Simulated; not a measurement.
The structure in question:

```cif
data_structure
_symmetry_space_group_name_H-M 'P 1'
_symmetry_Int_Tables_number 1
_cell_length_a 3.8666
_cell_length_b 7.0615
_cell_length_c 6.3519
_cell_angle_alpha 90.000
_cell_angle_beta 90.000
_cell_angle_gamma 90.000
_cell_volume 173.43
loop_
_atom_site_label
_atom_site_type_symbol
_atom_site_fract_x
_atom_site_fract_y
_atom_site_fract_z
_atom_site_occupancy
Al1 Al 0.00000 0.33216 0.99842 1
Al2 Al 0.50000 0.16784 0.49842 1
P1 P 0.00000 0.33915 0.37658 1
P2 P 0.50000 0.16085 0.87658 1
Al3 Al 0.50000 0.83216 0.99842 1
Al4 Al 0.00000 0.66784 0.49842 1
P3 P 0.50000 0.83915 0.37658 1
P4 P 0.00000 0.66085 0.87658 1
```

### Interpret the file: composition, symmetry and coordination.

The structure is one of AlP. It is base-centred orthorhombic, space group Cmc2_1 (No. 36). In the cell are 4 Al, 4 P, which makes 4 formula units. Al sits among four P in a tetrahedral arrangement at 2.40 to 2.45 Å. The neighbours of P are four Al in a tetrahedral arrangement at 2.40 to 2.45 Å. The bonds build a three-dimensional framework.

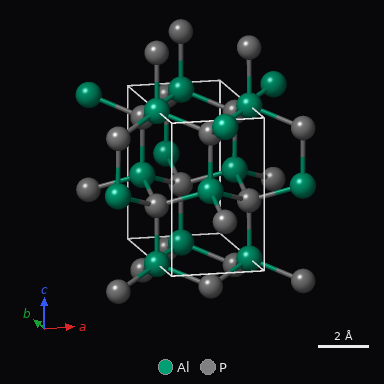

This ball-and-stick model is shown slightly off an axis. The edges of the conventional unit cell are marked. Outside the box, the atoms bonded to those within are drawn. Colours: aluminium teal, phosphorus grey.

The structure comes from a structure listed in the Materials Project. The cell was then strained or its atoms displaced on purpose. It went into a calculation with the program.

At this level of theory the cell isn't at rest (stretched, at -4 GPa), so its distances can differ from those at equilibrium, the more so the softer the solid.

Timing: the r2SCAN single point behind this (4 atoms in its input) took 12 s on 4 threads of Arm Neoverse V1, with a peak memory of 0.6 GiB. The command was `dft run input.yaml --threads 4 --pin off --max-ram 4608MiB --backend cpu --events-out ev --progress --plain --runs-dir out`. The host was shared with other jobs. The program was a development build.
